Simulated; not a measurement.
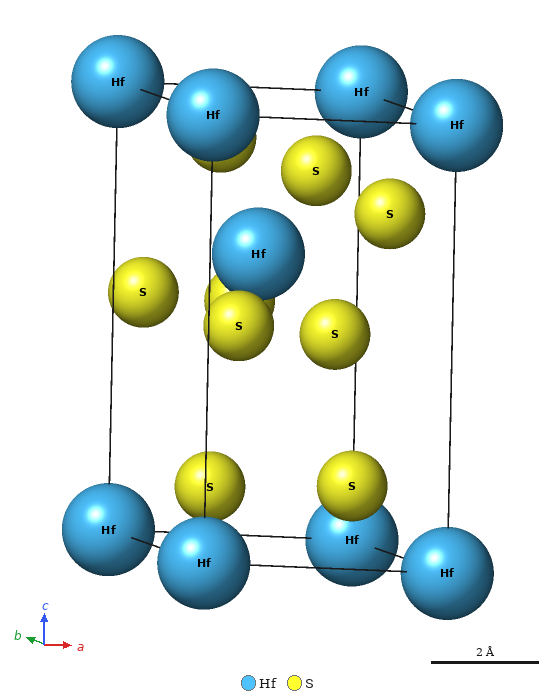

Drawn in the spheres-only manner and seen from a general direction. One unit cell is framed, with atoms on its boundary repeated.

HfS₃, a = 5.24 Å, b = 3.62 Å, c = 8.66 Å, α = 92.35°, β = 97.61°, γ = 91.42°.

Calculation details: unnamed code, DFT r2SCAN, scalar-relativistic, plane waves, PAW; plane-wave cutoff 500 eV, the zone sampled with 6×8×4 points, Gaussian smearing of 0.05 eV, no spin polarisation.

**Does it come out as a metal, or with a gap?**

A semiconductor at this level, with a gap of 1.33 eV on the k-mesh (the true edges may lie between mesh points, so the gap can be somewhat smaller).

**What pressure does the calculation give for this cell?**

The computed pressure is 14.7 GPa (compressed: it would expand). The stress isn't hydrostatic: its largest component is 20.0 GPa in size.

Provenance: a structure listed in the Materials Project. The cell was then strained or its atoms displaced on purpose. It was run through an electronic-structure code as a DFT input.

At this level of theory the cell isn't at rest (compressed, at 15 GPa and force components up to 7.2 eV/Å), so its distances can differ from those at equilibrium, the more so the softer the solid.

Run time: the r2SCAN single point behind this (8 atoms in its input) needed 2.6 min of wall time on 2 threads of Intel Xeon at 2.5 GHz (Skylake/Cascade Lake), with a peak memory of 1.2 GiB. The command was `dft run input.yaml --threads 2 --pin off --max-ram 5120MiB --backend cpu --events-out ev --progress --plain --runs-dir out`. The host was shared with other jobs. The program was a development build.
